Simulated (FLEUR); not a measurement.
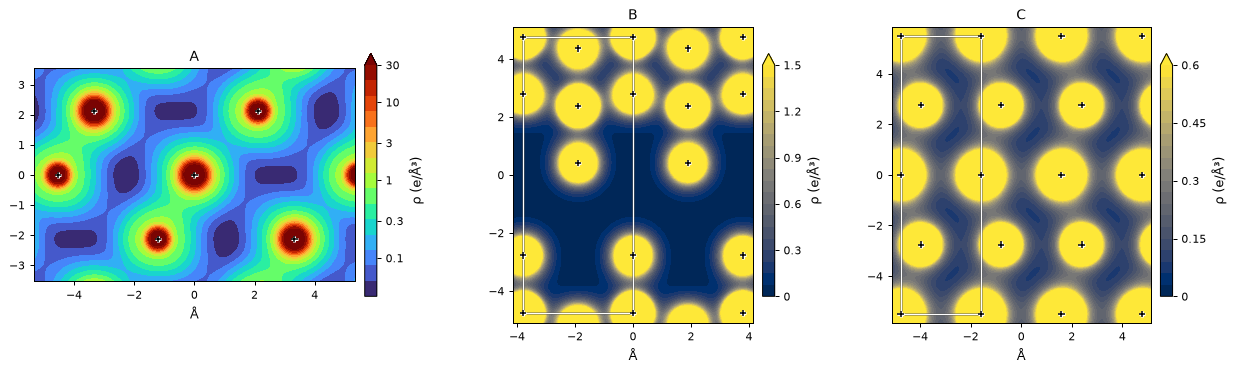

The electron density of 3 systems, each on a plane through atoms (crosses mark nuclei in the plane).

The calculation used FLEUR MaX-R8.1 (later development tree), Kohn-Sham DFT of a periodic cell, PBE, all-electron.

System 1: TiO2, the (100) plane of the conventional cell. Space group I4₁/amd.

```yaml
crystal:
  lattice:
    - [3.78420, 0.00000, 0.00000]
    - [0.00000, 3.78420, 0.00000]
    - [0.00000, 0.00000, 9.51460]
  atoms:
    - { symbol: Ti, position: [0.00000, 0.50000, 0.25000] }
    - { symbol: Ti, position: [0.50000, 0.00000, 0.75000] }
    - { symbol: Ti, position: [0.00000, 0.00000, 0.00000] }
    - { symbol: Ti, position: [0.50000, 0.50000, 0.50000] }
    - { symbol: O, position: [0.00000, 0.00000, 0.79190] }
    - { symbol: O, position: [0.50000, 0.50000, 0.29190] }
    - { symbol: O, position: [0.00000, 0.50000, 0.04190] }
    - { symbol: O, position: [0.50000, 0.00000, 0.54190] }
    - { symbol: O, position: [0.00000, 0.50000, 0.45810] }
    - { symbol: O, position: [0.50000, 0.00000, 0.95810] }
    - { symbol: O, position: [0.00000, 0.00000, 0.20810] }
    - { symbol: O, position: [0.50000, 0.50000, 0.70810] }
```

System 2: GaSb, the (011̄) plane of the conventional cell. Space group F222; a structure from a database of computed crystals, not necessarily the ambient phase; changed on purpose from its base cell (strain component 6 = -0.02).

```
CELL_PARAMETERS angstrom
0.00000 0.00000 3.18141
-5.45180 -5.45180 0.00000
5.56194 -5.56194 0.00000
ATOMIC_POSITIONS crystal
Sb 0.00000 0.50000 0.50000
Sb 0.50000 0.50000 0.00000
Sb 0.00000 0.00000 0.00000
Sb 0.50000 0.00000 0.50000
Ga 0.25000 0.75000 0.75000
Ga 0.75000 0.75000 0.25000
Ga 0.25000 0.25000 0.25000
Ga 0.75000 0.25000 0.75000
```

System 3: AsP, the (110) plane of the conventional cell. Space group R3m; a cell that goes back to a database of computed crystals (as listed there, or changed since), not necessarily the ambient phase.

```
CELL_PARAMETERS angstrom
-1.84263 3.19153 0.00000
3.68526 0.00000 0.00000
0.00000 0.00000 -9.97882
ATOMIC_POSITIONS crystal
As 0.33333 0.66667 0.89414
As 0.66667 0.33333 0.56081
As 0.00000 0.00000 0.22748
P 0.00000 0.00000 0.77252
P 0.33333 0.66667 0.43919
P 0.66667 0.33333 0.10586
```

Match each panel to its system.

Panel A is system 3, AsP: the plane holds As and P. As–P (2.45 Å): ρ at the midpoint is about 0.54 e/Å³. Panel B is system 1, TiO2: the plane holds Ti and O. Ti–O (1.93 Å): the density is about 0.74 e/Å³ at the midpoint. Panel C is system 2, GaSb: the plane holds Sb and Ga. Ga–Sb (2.87 Å): ρ at the midpoint is about 0.29 e/Å³.

Wall time of the runs: PBE single point (2 runs, 2 atoms), 5.8 to 7.9 min each; PBE band structure (6 atoms), 16 min. They ran on one thread of Arm Neoverse V1 or Arm Neoverse V2. Launch command of the longest: `inpgen -f crystal.txt -profile fastHighL; fleur_MPI; fleur_MPI (bands)`. The times give a sense of scale, and aren't a controlled comparison. The hosts were shared with other jobs, which can slow a run.
